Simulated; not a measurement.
**Single-point calculation, with input and output: LiTa₃₆N₁₈ (part 2 of 2)**

LiTa₃₆N₁₈ (defect cell, 55 atoms in the cell); DFT PBE, scalar-relativistic, plane waves, PAW, spin-polarised; cutoff 420 eV, 3×3×1 k-mesh, Gaussian smearing of 0.05 eV, collinear spins. The structure derives from a Materials Project entry.

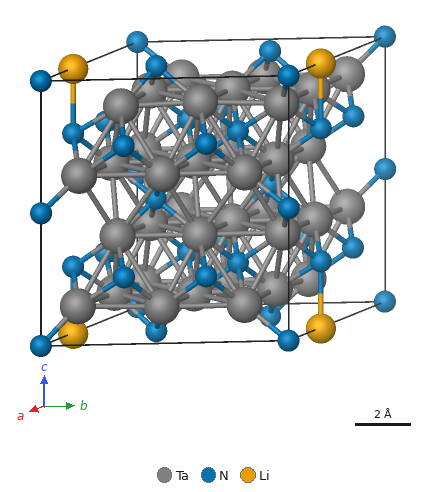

**Figure 1.** The input geometry (ball-and-stick view of the cell of the calculation, seen slightly off an axis). An atom can appear more than once, as a periodic image.

### Output, continued
```
--- Band table (eV; the first three rows and the last of 10) ---
  k-point 0 ↑: bands = ["-48.4516", "-48.4319", "-48.4222", "-48.4170", "-48.4163", "-48.4146", "-48.4139", "-48.3972", "-48.3955", "-48.3936", ... 128 levels left out ..., "-14.5107", "-14.5067", "-14.5063", "-14.4952", "-14.4888", "-14.4884", "-14.4809", "2.1171", "3.0704", "3.1709", "3.1727", "3.1876", "3.2076", "3.2087", "3.3055", "3.3061", "3.3327", "3.3334", "3.3439", "3.3699", "3.3853", "3.4173", "3.5994", "3.6355", "4.1377", "11.3605", "11.4398", "11.4401", "11.5417",
      "11.5423", "11.5519", "11.5680", "11.5785", "11.5790", "11.8974", "12.1576", "12.1581", "12.3803", "12.3807", "12.3818", "12.4388", "12.6617", "12.7467", "12.7469", "12.9458", "12.9464", "13.0359", "13.0861", "13.0875", "13.1244", "13.1252", "13.1315", "13.2907", "13.2915", "13.2945", "13.3010", "13.3195", "13.3197", "13.3893", "13.3898", "13.4045", "13.4141", "13.6136", "13.6141", "13.6592", "13.6597", "13.6841", "13.7802", "13.9348",
      "13.9615", "13.9627", "14.0100", "14.1118", "14.1127", "14.2877", "14.3753", "14.3760", "14.3995", "14.5355", "14.5359", "15.8996", "15.9076", "15.9086", "15.9617", "15.9618", "15.9862", "15.9875", "16.0624", "16.5085", "16.5091", "16.6991", "16.7218", "16.7222", "16.7877", "16.7926", "16.8994", "17.0249", "17.0254", "17.0509", "17.1356", "17.1716", "17.2065", "17.2072", "17.2124", "17.2134", "17.2345", "17.2720", "17.2736", "17.3003",
      "17.5380", "17.5393", "17.6866", "17.6872", "17.8819", "17.9493", "17.9498", "18.0622", "18.0627", "18.0888", "18.1621", "18.1761", "18.2293", "18.2303", "18.3060", "18.3063", "18.3888", "18.5253", "18.5264", "18.5590", "18.5847", "18.5867", "18.7134", "18.9098", "19.1763", "19.1916", "19.1920", "19.2280", "19.4581", "19.5050", "19.5067", "19.5776", "19.8650", "19.8664", "20.3754", "20.4029", "20.4036", "20.5364", "20.5390", "20.5957",
      "20.5970", "20.6606", "20.6626", "20.7444", "20.8203", "20.8716", "20.8735", "21.0343", "21.0350", "21.3880", "21.3935", "21.3949", "21.4115", "21.4143", "21.5030", "21.5041", "21.5589", "21.6998", "21.8201", "21.8208", "21.9210", "21.9880", "21.9886", "22.0933", "22.0937", "22.2598", "22.3486", "22.3495", "22.3847", "22.4910", "22.6982", "22.6991", "22.7249", "22.7251", "22.7337", "22.8025", "22.8039", "22.8207", "22.8440", "22.8454",
      "22.8648", "22.8783", "22.8914", "22.8917", "22.9370", "22.9381", "22.9437", "23.0028", "23.0043", "23.0258", "23.0602"]
  k-point 1 ↑: bands = ["-48.4463", "-48.4350", "-48.4228", "-48.4190", "-48.4164", "-48.4132", "-48.4127", "-48.4054", "-48.3984", "-48.3955", ... 128 levels left out ..., "-14.5243", "-14.5180", "-14.5126", "-14.5069", "-14.4959", "-14.4935", "-14.4818", "2.3053", "2.7717", "3.0133", "3.1235", "3.1768", "3.1777", "3.1874", "3.2362", "3.2810", "3.2864", "3.3849", "3.4426", "3.4777", "3.5666", "3.5726", "3.6346", "3.6721", "4.0058", "11.3302", "11.4665", "11.6016", "11.6399",
      "11.6568", "11.7167", "11.8208", "11.8308", "11.9448", "11.9688", "12.1515", "12.1668", "12.1801", "12.1980", "12.2824", "12.3294", "12.3765", "12.3850", "12.5598", "12.6712", "12.7528", "12.7793", "12.8592", "12.8635", "12.9339", "13.0961", "13.1816", "13.2019", "13.2346", "13.2902", "13.3158", "13.3325", "13.3500", "13.4619", "13.4650", "13.4888", "13.5750", "13.6658", "13.7255", "13.7716", "13.8307", "13.8391", "13.8879", "13.9045",
      "14.0226", "14.1010", "14.1247", "14.1978", "14.2380", "14.2983", "14.3210", "14.3558", "14.4222", "14.4284", "14.5968", "15.4491", "15.7669", "15.9582", "16.0315", "16.0653", "16.1189", "16.1408", "16.3206", "16.4766", "16.5609", "16.6137", "16.7104", "16.7645", "16.8216", "16.9088", "16.9428", "16.9538", "16.9729", "16.9963", "17.0523", "17.1092", "17.1184", "17.1840", "17.2831", "17.3044", "17.3563", "17.3842", "17.5158", "17.5926",
      "17.6289", "17.6436", "17.6915", "17.7152", "17.7814", "17.8792", "17.9189", "17.9545", "17.9822", "17.9923", "18.0166", "18.0572", "18.1066", "18.1934", "18.2891", "18.3119", "18.3835", "18.4260", "18.4388", "18.4744", "18.5465", "18.6558", "18.7287", "18.7489", "18.8512", "18.9198", "18.9515", "19.1351", "19.3915", "19.5416", "19.6157", "19.7203", "19.8243", "20.0517", "20.0992", "20.1462", "20.1667", "20.2294", "20.2429", "20.3219",
      "20.3597", "20.4525", "20.5456", "20.6181", "20.7955", "20.8459", "20.9171", "20.9461", "20.9929", "21.0250", "21.0483", "21.1046", "21.1578", "21.2227", "21.2824", "21.5234", "21.5511", "21.7805", "21.8351", "21.8983", "21.9452", "21.9881", "21.9931", "22.0697", "22.0854", "22.2300", "22.2902", "22.3012", "22.4015", "22.4542", "22.4658", "22.5214", "22.5668", "22.5799", "22.5923", "22.6465", "22.6821", "22.7125", "22.7626", "22.8017",
      "22.8440", "22.8570", "22.9441", "23.0274", "23.0824", "23.1095", "23.1719", "23.2150", "23.2469", "23.2734", "23.2984"]
  k-point 2 ↑: bands = ["-48.4463", "-48.4349", "-48.4236", "-48.4183", "-48.4163", "-48.4136", "-48.4123", "-48.4055", "-48.3986", "-48.3956", ... 128 levels left out ..., "-14.5241", "-14.5183", "-14.5128", "-14.5066", "-14.4959", "-14.4934", "-14.4819", "2.3053", "2.7715", "3.0136", "3.1234", "3.1763", "3.1783", "3.1874", "3.2360", "3.2812", "3.2867", "3.3846", "3.4428", "3.4778", "3.5664", "3.5725", "3.6342", "3.6724", "4.0058", "11.3305", "11.4662", "11.6017", "11.6400",
      "11.6566", "11.7170", "11.8207", "11.8305", "11.9451", "11.9684", "12.1510", "12.1674", "12.1803", "12.1982", "12.2823", "12.3294", "12.3766", "12.3847", "12.5597", "12.6711", "12.7526", "12.7787", "12.8593", "12.8639", "12.9339", "13.0958", "13.1816", "13.2024", "13.2341", "13.2905", "13.3164", "13.3332", "13.3496", "13.4624", "13.4644", "13.4887", "13.5750", "13.6656", "13.7255", "13.7719", "13.8309", "13.8389", "13.8885", "13.9047",
      "14.0226", "14.1008", "14.1245", "14.1982", "14.2369", "14.2988", "14.3210", "14.3557", "14.4220", "14.4282", "14.5969", "15.4493", "15.7671", "15.9584", "16.0315", "16.0658", "16.1187", "16.1404", "16.3205", "16.4767", "16.5607", "16.6139", "16.7102", "16.7646", "16.8215", "16.9082", "16.9428", "16.9538", "16.9732", "16.9966", "17.0524", "17.1091", "17.1184", "17.1842", "17.2841", "17.3035", "17.3562", "17.3839", "17.5163", "17.5921",
      "17.6276", "17.6441", "17.6921", "17.7160", "17.7821", "17.8790", "17.9182", "17.9551", "17.9810", "17.9923", "18.0161", "18.0562", "18.1062", "18.1936", "18.2889", "18.3112", "18.3841", "18.4266", "18.4397", "18.4748", "18.5470", "18.6567", "18.7291", "18.7504", "18.8510", "18.9191", "18.9514", "19.1335", "19.3916", "19.5417", "19.6170", "19.7207", "19.8240", "20.0510", "20.1007", "20.1473", "20.1646", "20.2307", "20.2417", "20.3208",
      "20.3585", "20.4541", "20.5445", "20.6173", "20.7963", "20.8471", "20.9190", "20.9443", "20.9928", "21.0239", "21.0475", "21.1054", "21.1576", "21.2223", "21.2821", "21.5234", "21.5506", "21.7807", "21.8352", "21.8975", "21.9463", "21.9886", "21.9948", "22.0695", "22.0849", "22.2320", "22.2897", "22.3000", "22.4024", "22.4544", "22.4637", "22.5212", "22.5666", "22.5790", "22.5926", "22.6462", "22.6827", "22.7133", "22.7621", "22.8023",
      "22.8445", "22.8579", "22.9437", "23.0283", "23.0832", "23.1093", "23.1730", "23.2141", "23.2463", "23.2724", "23.2980"]
  k-point 4 ↓: bands = ["-48.4463", "-48.4348", "-48.4232", "-48.4188", "-48.4166", "-48.4131", "-48.4126", "-48.4056", "-48.3981", "-48.3953", ... 128 levels left out ..., "-14.5246", "-14.5181", "-14.5129", "-14.5067", "-14.4960", "-14.4934", "-14.4817", "2.3053", "2.7715", "3.0138", "3.1235", "3.1764", "3.1782", "3.1873", "3.2359", "3.2811", "3.2866", "3.3846", "3.4428", "3.4777", "3.5664", "3.5725", "3.6342", "3.6724", "4.0058", "11.3304", "11.4664", "11.6017", "11.6398",
      "11.6566", "11.7167", "11.8211", "11.8306", "11.9447", "11.9686", "12.1511", "12.1670", "12.1804", "12.1982", "12.2824", "12.3294", "12.3766", "12.3847", "12.5596", "12.6714", "12.7526", "12.7788", "12.8595", "12.8636", "12.9335", "13.0964", "13.1814", "13.2022", "13.2345", "13.2909", "13.3161", "13.3330", "13.3502", "13.4622", "13.4644", "13.4882", "13.5749", "13.6656", "13.7257", "13.7722", "13.8307", "13.8389", "13.8886", "13.9044",
      "14.0224", "14.1005", "14.1246", "14.1983", "14.2376", "14.2984", "14.3213", "14.3558", "14.4218", "14.4281", "14.5969", "15.4492", "15.7675", "15.9585", "16.0313", "16.0654", "16.1187", "16.1403", "16.3205", "16.4767", "16.5605", "16.6137", "16.7103", "16.7640", "16.8217", "16.9087", "16.9429", "16.9538", "16.9737", "16.9960", "17.0525", "17.1098", "17.1181", "17.1841", "17.2834", "17.3035", "17.3565", "17.3839", "17.5156", "17.5918",
      "17.6296", "17.6448", "17.6912", "17.7156", "17.7809", "17.8788", "17.9182", "17.9543", "17.9817", "17.9923", "18.0167", "18.0573", "18.1063", "18.1934", "18.2895", "18.3122", "18.3829", "18.4261", "18.4395", "18.4747", "18.5465", "18.6569", "18.7294", "18.7481", "18.8509", "18.9206", "18.9523", "19.1332", "19.3917", "19.5424", "19.6165", "19.7211", "19.8239", "20.0515", "20.1007", "20.1464", "20.1668", "20.2282", "20.2419", "20.3209",
      "20.3590", "20.4536", "20.5445", "20.6175", "20.7955", "20.8464", "20.9182", "20.9454", "20.9935", "21.0240", "21.0481", "21.1056", "21.1586", "21.2210", "21.2823", "21.5238", "21.5510", "21.7806", "21.8338", "21.8978", "21.9458", "21.9879", "21.9953", "22.0682", "22.0867", "22.2299", "22.2889", "22.3009", "22.4018", "22.4546", "22.4661", "22.5207", "22.5667", "22.5792", "22.5919", "22.6478", "22.6810", "22.7124", "22.7624", "22.8036",
      "22.8447", "22.8574", "22.9460", "23.0279", "23.0833", "23.1082", "23.1720", "23.2139", "23.2471", "23.2728", "23.2986"]
--- Löwdin populations: 55 sites ---
  site symbol       q [e]    m [muB]
     0     Ta     12.5766    -0.0000
     1     Ta     12.5807     0.0000
     2     Ta     12.5747    -0.0000
     3     Ta     12.5664     0.0000
     4     Ta     12.5740    -0.0000
     5     Ta     12.6588     0.0000
     6     Ta     12.5751    -0.0000
     7     Ta     12.5658     0.0000
     8     Ta     12.5747    -0.0000
     9     Ta     12.6599     0.0000
    10     Ta     12.5759    -0.0000
    11     Ta     12.5806     0.0000
    12     Ta     12.5757    -0.0000
    13     Ta     12.5804     0.0000
    14     Ta     12.5758    -0.0000
    15     Ta     12.5664     0.0000
    16     Ta     12.5743    -0.0000
    17     Ta     12.6602     0.0000
    18     Ta     12.5798     0.0000
    19     Ta     12.5764    -0.0000
    20     Ta     12.6549     0.0000
    21     Ta     12.5744     0.0000
    22     Ta     12.5661     0.0000
    23     Ta     12.5753    -0.0000
    24     Ta     12.5794     0.0000
    25     Ta     12.5758     0.0000
    26     Ta     12.6560     0.0000
    27     Ta     12.5737    -0.0000
    28     Ta     12.5660     0.0000
    29     Ta     12.5761    -0.0000
    30     Ta     12.5652     0.0000
    31     Ta     12.5757    -0.0000
    32     Ta     12.5797     0.0000
    33     Ta     12.5756    -0.0000
    34     Ta     12.6561     0.0000
    35     Ta     12.5744    -0.0000
    36      N      5.6452    -0.0000
    37      N      5.6451    -0.0000
    38      N      5.6455    -0.0000
    39      N      5.6452    -0.0000
    40      N      5.6454    -0.0000
    41      N      5.6450    -0.0000
    42      N      5.6500    -0.0000
    43      N      5.6450    -0.0000
    44      N      5.6457    -0.0000
    45      N      5.6502    -0.0000
    46      N      5.6498     0.0000
    47      N      5.6566     0.0000
    48      N      5.5930    -0.0000
    49      N      5.5986     0.0000
    50      N      5.5930    -0.0000
    51      N      5.5983     0.0000
    52      N      5.5926    -0.0000
    53      N      5.5988     0.0000
    54     Li      2.5924    -0.0000
  spilling = 0.006931 (of n_electrons = 561.000000)
--- Bader charges: 55 sites ---
  site symbol  charge [e]  shift [e]    m [muB]
     0     Ta      0.9088     0.0000     0.0000
     1     Ta      0.9035     0.0001     0.0000
     2     Ta      0.9042     0.0001     0.0000
     3     Ta      0.9013     0.0002     0.0000
     4     Ta      0.9064     0.0001     0.0000
     5     Ta      0.7682     0.0007     0.0000
     6     Ta      0.9039     0.0001     0.0000
     7     Ta      0.9024     0.0001     0.0000
     8     Ta      0.9063     0.0001     0.0000
     9     Ta      0.7651     0.0007     0.0000
    10     Ta      0.9097     0.0000     0.0000
    11     Ta      0.9029     0.0001     0.0000
    12     Ta      0.9090     0.0000     0.0000
    13     Ta      0.9042     0.0001     0.0000
    14     Ta      0.9032     0.0001     0.0000
    15     Ta      0.9006     0.0002     0.0000
    16     Ta      0.9056     0.0001     0.0000
    17     Ta      0.7648     0.0007     0.0000
    18     Ta      0.9032     0.0001     0.0000
    19     Ta      0.9107     0.0000     0.0000
    20     Ta      0.7634     0.0006     0.0000
    21     Ta      0.9044     0.0001     0.0000
    22     Ta      0.9044     0.0001     0.0000
    23     Ta      0.9032     0.0001     0.0000
    24     Ta      0.9043     0.0001     0.0000
    25     Ta      0.9120     0.0000     0.0000
    26     Ta      0.7619     0.0006     0.0000
    27     Ta      0.9047     0.0001     0.0000
    28     Ta      0.9036     0.0002     0.0000
    29     Ta      0.9034     0.0001     0.0000
    30     Ta      0.9059     0.0001     0.0000
    31     Ta      0.9033     0.0001     0.0000
    32     Ta      0.9039     0.0001     0.0000
    33     Ta      0.9115     0.0000     0.0000
    34     Ta      0.7623     0.0006     0.0000
    35     Ta      0.9046     0.0001     0.0000
    36      N     -1.7930     0.0004     0.0000
    37      N     -1.7924     0.0004     0.0000
    38      N     -1.7929     0.0004     0.0000
    39      N     -1.7921     0.0004     0.0000
    40      N     -1.7929     0.0004     0.0000
    41      N     -1.7923     0.0004     0.0000
    42      N     -1.7935     0.0007     0.0000
    43      N     -1.7834     0.0005     0.0000
    44      N     -1.7860     0.0005     0.0000
    45      N     -1.7939     0.0007     0.0000
    46      N     -1.7860     0.0010     0.0000
    47      N     -1.7862     0.0012     0.0000
    48      N     -1.8258     0.0007     0.0000
    49      N     -1.8245     0.0005     0.0000
    50      N     -1.8259     0.0007     0.0000
    51      N     -1.8243     0.0005     0.0000
    52      N     -1.8262     0.0007     0.0000
    53      N     -1.8248     0.0005     0.0000
    54     Li      0.6953     0.0035     0.0000
  estimated error of the sums over rays = 8.6e-4 e
```

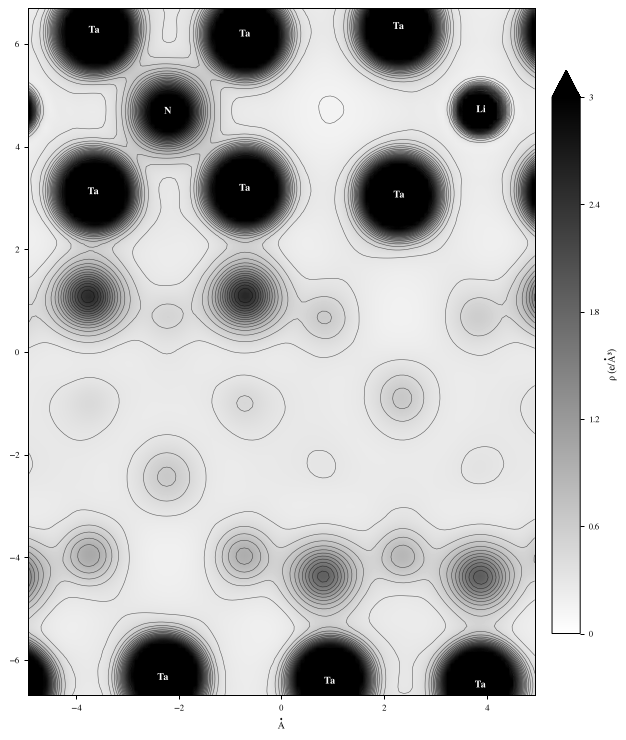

**Figure 2.** Valence electron density on the (101) plane of the calculation cell. Atoms in the plane: Ta, N and Li. Ta–N (2.13 Å): the density is about 0.66 e/Å³ at the midpoint. Ta–Ta (2.94 Å): ρ is about 0.29 e/Å³ halfway. Ta–Ta (3.00 Å): the density is about 0.27 e/Å³ at the midpoint. Ta–Ta (3.00 Å): the density is about 0.27 e/Å³ at the midpoint. Away from the nuclei the density in this plane falls to 0.15 e/Å³ at its lowest. The plotted fields are those of the smooth pseudo-waves, so they aren't physical inside the PAW spheres.

### Summary

| quantity | value |
| --- | --- |
| outcome | converged |
| electrons treated | 561 |
| free energy | −364722.9134 eV |
| Fermi energy | 19.921 eV |
| gap on the k-point mesh | none (metallic) |
| net moment of the cell | 0.00 μB |
| integrated absolute moment | 0.00 μB |
| largest force (length of the vector) | 0.040 eV/Å |
| wall time | 3.6 min (CPU time 27 min) |
| peak memory | 8.6 GiB |

### Notes

The program warns: starting moments were lost or changed. Spin–orbit coupling is left out, which matters for Ta. The k-point mesh may be coarse for a cell of this size, so the results may not be converged.

Hardware used: 8 threads of Arm Neoverse V2. The host was shared, and the program was a development build.
